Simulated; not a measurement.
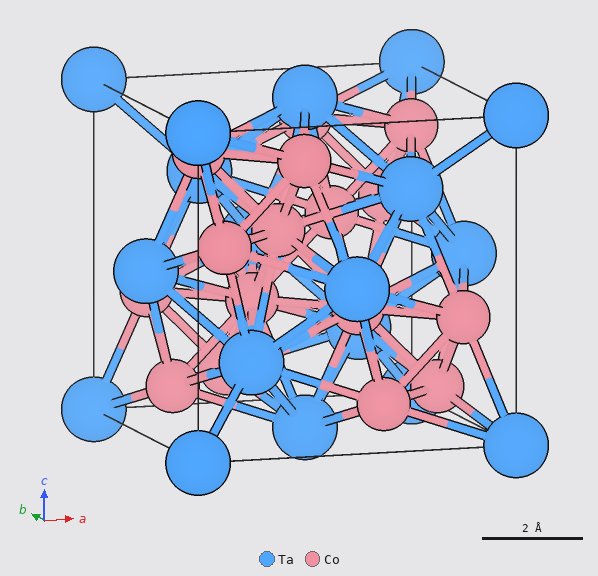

Drawn in the ball-and-stick manner and seen slightly off an axis. Thin lines show the conventional unit cell, with boundary atoms drawn in all their periodic places.

Counted as bonded: Co–Co up to 2.66 Å, Co–Ta up to 3.12 Å, Ta–Ta up to 3.19 Å (cut-off distances).

The composition is TaCo₂.

Q: Which prototype does it follow?

A: Cubic Laves phase (C15, MgCu₂ type).

Q: What does the coordination shell of Co look like?

A: Six Ta and six Co (about 2.8 Å to Ta, 2.4 Å to Co).

Q: Does the bonding give isolated units, chains, sheets or a framework?

A: The bonds build a three-dimensional framework.

The initial geometry was a structure as deposited in the Crystallography Open Database. Earlier steps of the study may have refined or changed the cell and positions. It was run through an electronic-structure code as a DFT input.

The PBE single point behind this (6 atoms in its input) took 65 s of wall time on one thread of Arm Neoverse V2, with a peak memory of 0.59 GiB. The host was shared, so the time is rough. The program was a development build.
